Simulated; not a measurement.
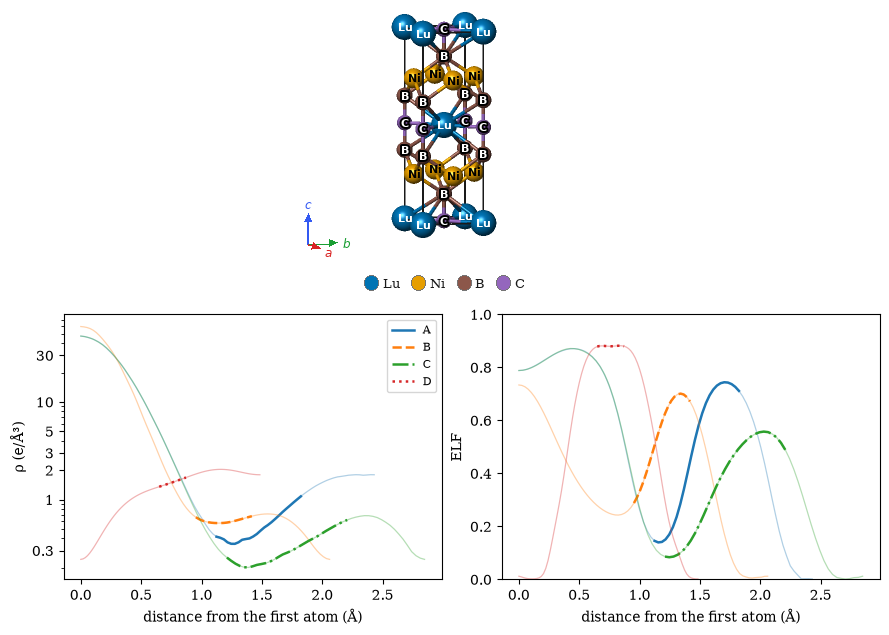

Figure. LuNi$_{2}$B$_{2}$C. Valence charge density (pseudo) and ELF along straight lines between neighbouring atoms. Thin, pale parts lie inside the atomic spheres. The structure is drawn too.

Space group I4/mmm; a structure from a database of computed crystals, not necessarily the ambient phase; computed without spin polarisation.

All numbers below come from DFT PBE+D3(BJ), scalar-relativistic, plane waves, PAW.

The density is the valence pseudo-density of a PAW calculation; it isn't the true density close to the nuclei.

Which curve belongs to which contact (B–C, Lu–B, Lu–C and Ni–B)? The first atom named is at distance zero.

Answer. Curve A: Lu–C (2.43 Å): the density is about 0.36 e/Å³ at the midpoint; the ELF peaks at about 0.75 in the valence shell of C, 0.7 Å from its nucleus, and is about 0.15 at the midpoint; no shared electron pair shows on this line. Curve B: Ni–B (2.06 Å): the density is about 0.6 e/Å³ at the midpoint; the ELF peaks at about 0.70 in the valence shell of B, 0.7 Å from its nucleus, and is about 0.35 at the midpoint. Curve C: Lu–B (2.85 Å): the density is about 0.21 e/Å³ at the midpoint; the ELF peaks at about 0.55 in the valence shell of B, 0.8 Å from its nucleus, and is about 0.15 at the midpoint; no shared electron pair shows on this line. Curve D: B–C (1.48 Å): the density is about 1.5 e/Å³ at the midpoint; the ELF peaks at about 0.90 between the atoms.

Timing: the PBE+D3(BJ) cell relaxation behind this (6 atoms in its input) needed 3.1 min of wall time on 2 threads of Arm Neoverse V1, with a peak memory of 0.81 GiB. Launch command: `dft run input.yaml --threads 2 --pin off --max-ram 5120MiB --backend cpu --events-out ev --progress --plain --runs-dir out`. The host was shared, so the time is rough. The program was a development build.
